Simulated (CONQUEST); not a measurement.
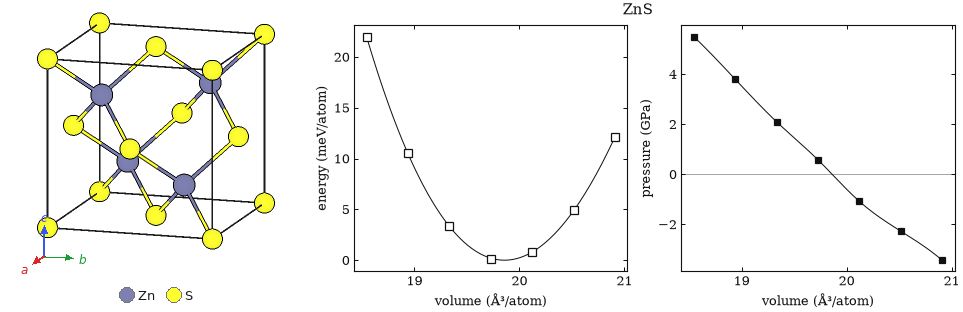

The plot gives the computed energy and pressure against volume for ZnS, space group F-43m (No. 216). The conventional cell is drawn beside the plot.

Cell as given: a = 3.821 Å, b = 3.821 Å, c = 5.404 Å, α = 90.00°, β = 90.00°, γ = 90.00°; 4 atoms.

Method: DFT in numerical atomic orbitals with pseudopotentials, no spin polarisation; energies at scaled volumes of the given cell, shape and fractions fixed, counted from the fit's minimum, third-order Birch-Murnaghan fit (CONQUEST 1.3). Level: PBEsol.

k mesh 7×7×5; occupations Fermi–Dirac; smearing width 0.05 eV; potentials PseudoDojo NC PBEsol; program settings basis DZP, grid points 36,36,60.

The numbers behind the figure:

```csv
volume (Å³/atom),energy (meV/atom),pressure (GPa)
18.54,21.99,5.50
18.94,10.55,3.80
19.33,3.37,2.10
19.73,0.09,0.58
20.12,0.78,-1.08
20.52,4.98,-2.27
20.91,12.08,-3.43
```

Cost: the PBEsol equation of state behind this took 2.8 min on one thread of Intel Xeon 6975P-C (Granite Rapids). The host was shared, so the time is rough.
